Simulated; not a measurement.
# LiBr: what the fields show

Input

```
crystal:
  lattice:
    - [0.0, 2.7226905798, 2.7226905798]
    - [2.7226905798, 0.0, 2.7226905798]
    - [2.7226905798, 2.7226905798, 0.0]
  atoms:
    - { symbol: Li, position: [0.0, 0.0, 0.0] }
    - { symbol: Br, position: [0.5, 0.5, 0.5] }
basis:
  ecutwfc: 420
kpoints:
  mp_grid: { grid: [8, 8, 8] }
hamiltonian:
  xc: pbesol
scf:
  occupations: { method: gaussian, width: 0.02 }
output:
  forces: true
  stress: true
  eigenvalues: true
  write_density: true
  write_potential: true
  elf: true
  volumetric_format: npy
relax:
  adjacent_minimum: "off"
  f_tol: 0.005
  max_steps: 80
  cell: { stress_tol: 0.05 }
```

Command:

```sh
dft run input.yaml --threads 1 --pin off --max-ram 2560MiB --backend cpu --events-out ev --progress --plain --runs-dir out
```

Below, planes, directions and counts refer to the conventional cell (a = 5.41 Å, b = 5.41 Å, c = 5.41 Å, α = 90.00°, β = 90.00°, γ = 90.00°).

The fields are those of the relaxed geometry.

Space group Fm-3m; a cell that goes back to a database of computed crystals (as listed there, or changed since), not necessarily the ambient phase.

Level of theory: DFT PBEsol, scalar-relativistic, plane waves, PAW.

Core electrons are frozen (PAW), and the valence fields are smoothed inside the atomic spheres.

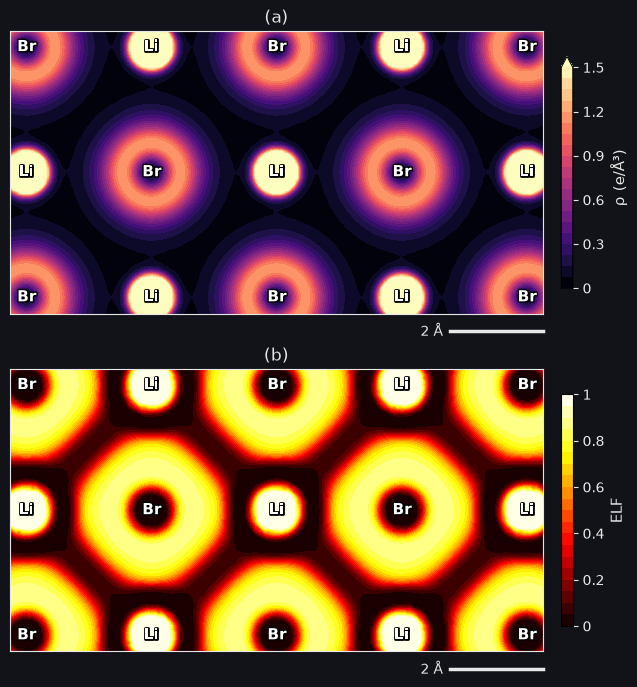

Figure 1. (a) valence electron density; (b) ELF on the (001) plane of the conventional cell.

### What do the fields say about this system?

- Atoms in the plane: Li and Br.
- Li–Br (2.71 Å): the density is about 0.21 e/Å³ at the midpoint; the ELF is about 0.75 at the midpoint; a largely ionic contact.
- Between the atoms the lowest density in this plane is 0.04 e/Å³.
- The features right at Li lie inside the PAW spheres, where the map follows smoothed inner orbitals and isn't to be read closely.

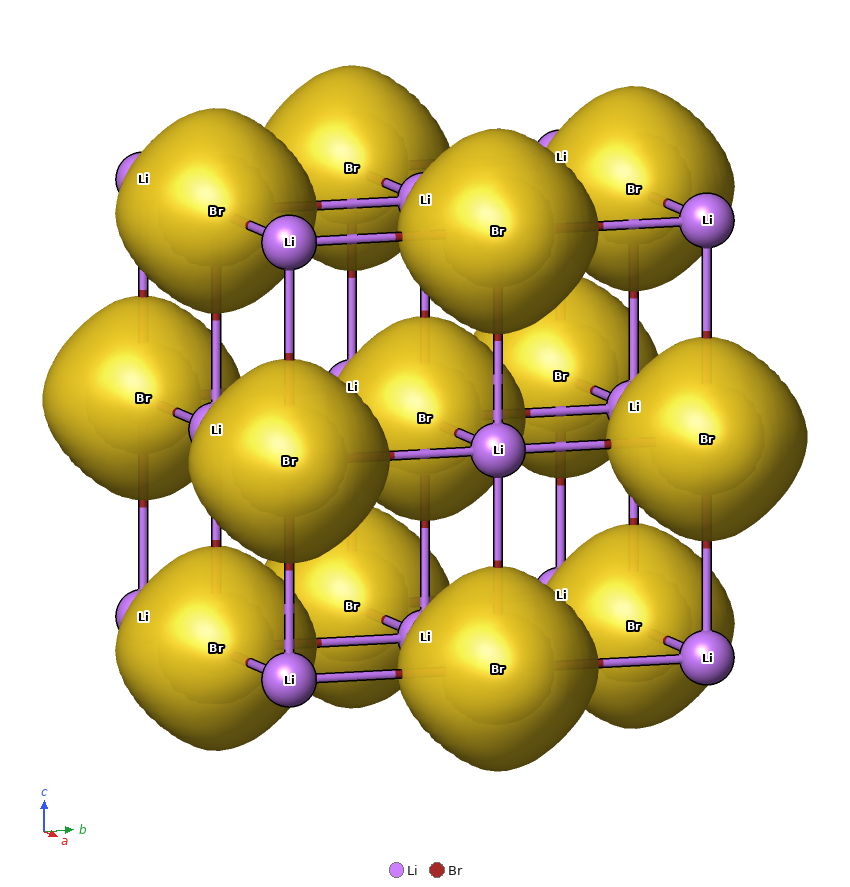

Figure 2. Isosurface of the ELF at 0.8 (yellow), seen slightly off an axis. Only the valence region is drawn (cores and ρ < 0.01 e/Å³ removed). Sticks mark near contacts.

### What do the ELF domains correspond to?

The ELF exceeds this value in four regions wrapped around Br (the valence shell of each), counted in one cell of 8 atoms. Regions shared between cells count once.

### Does the calculation give a band gap?

It is gapped, with a Kohn–Sham gap of 5.0 eV on the k-point mesh, an upper bound to the gap of this method.

The PBEsol cell relaxation behind this (2 atoms in its input) took 3.1 s (wall time) on one thread of Arm Neoverse V1, with a peak memory of 0.28 GiB. The host was shared, and the program was a development build.
